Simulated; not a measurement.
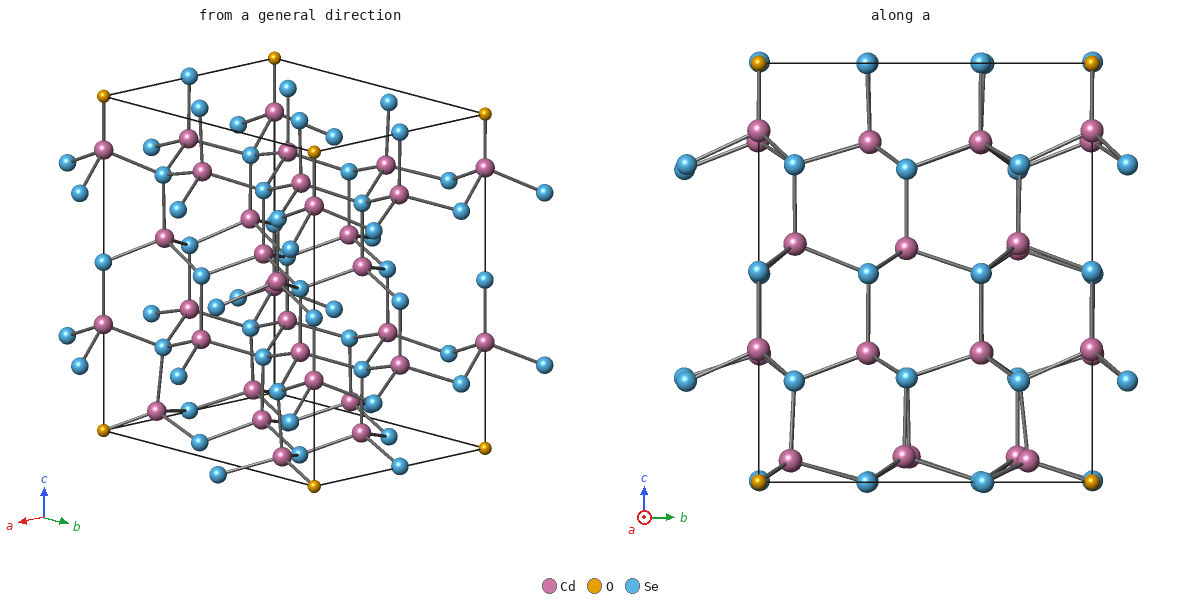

Ball-and-stick drawing of the structure, looking from a general direction and along the a axis. The outline marks the cell (the run's own, in a reduced setting). Some neighbours outside the box are added.

The composition is Cd₂₄Se₂₃O.

**What lies around Se?**

Four Cd in a distorted tetrahedral arrangement.

**What is the topology of the bonding, in broad terms?**

The bonds build a three-dimensional framework.

Its origin is a structure as deposited in the Crystallography Open Database, repeated into a supercell with a point defect put in. The atoms were relaxed in a fixed cell with the program, DFT, PBE, plane-wave PAW, scalar-relativistic.

A run of the calculation behind this (48 atoms in its input) took 6.1 min on 4 threads of AMD EPYC 9R45 (Zen 5), with a peak memory of 7.1 GiB. The host was shared with other jobs. The program was a development build.
